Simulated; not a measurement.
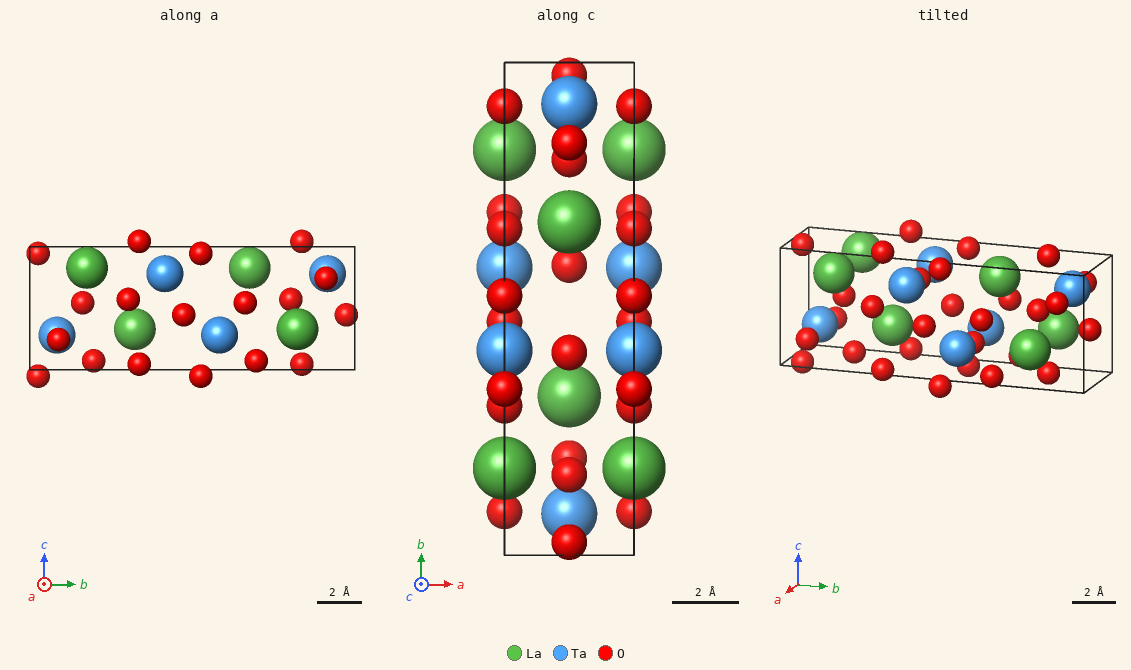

Spheres-only representation of a periodic structure, projected along the a axis, along the c axis and slightly off an axis. The frame is the conventional unit cell; atoms at its boundary are shown with their periodic copies.

Cell parameters: a = 3.971 Å, b = 15.100 Å, c = 5.696 Å, α = 90.00°, β = 90.00°, γ = 90.00°.

### Give the chemical formula.

LaTaO$_{4}$. The cell holds 4 La, 4 Ta, 16 O, counting shared atoms by their share.

### What are the crystal system and the lattice centring?

Base-centred orthorhombic.

The structure was taken from a structure based on an entry of the Crystallography Open Database. It was relaxed at fixed volume with DFT r2SCAN, scalar-relativistic, plane waves, PAW.

At this level of theory the cell isn't at rest (stretched, at -4 GPa), so its distances can differ from those at equilibrium, the more so the softer the solid.

The r2SCAN fixed-volume relaxation behind this (12 atoms in its input) took 3.1 min on 4 threads of Arm Neoverse V2, with a peak memory of 1.5 GiB. The host was shared, and the program was a development build.
